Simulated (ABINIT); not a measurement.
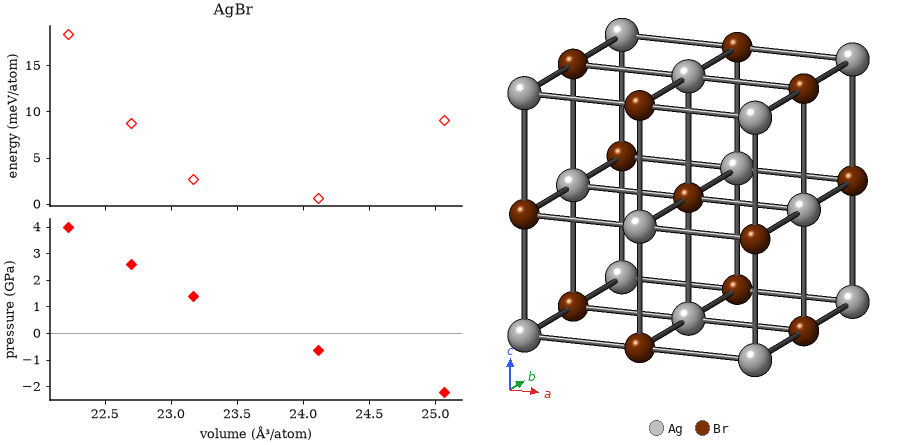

The plot gives the computed energy and pressure against volume for AgBr, space group Fm-3m (No. 225). The conventional cell is drawn beside the plot.

Structure:
```
Ag Br
1.0
     0.00000    2.87015    2.87015
     2.87015    0.00000    2.87015
     2.87015    2.87015    0.00000
Ag Br
1 1
Direct
  0.00000 0.00000 0.00000
  0.50000 0.50000 0.50000
```

Method: plane-wave DFT, no spin polarisation; energies at scaled volumes of the given cell, shape and fractions fixed, counted from the fit's minimum, third-order Birch-Murnaghan fit (ABINIT 10.8.3). Level: BLYP with D3(BJ).

```tsv
setting	value
k mesh	8×8×8
occupations	Fermi–Dirac
smearing width	0.05 eV
potentials	JTH PAW PBE v2.0
wave cutoff	462.6 eV
program settings	ecut fine grid 925.187 eV
```

The points at volume 23.64 Å³/atom and 24.59 Å³/atom are left out of the plot. What values does the calculation give there?

| volume (Å³/atom) | energy (meV/atom) | pressure (GPa) |
| --- | --- | --- |
| 23.64 | 0.16 | 0.31 |
| 24.59 | 3.70 | −1.47 |

Limits of the calculation: pressures at fixed basis lie under the slope of the energies.

Time and hardware: the BLYP+D3(BJ) equation of state behind this (2 atoms in its input) took 76 s (wall time) on one thread of Arm Neoverse V2. Launch command: `abinit run.abi > log 2>&1`. The host was shared with other jobs, which can slow a run.
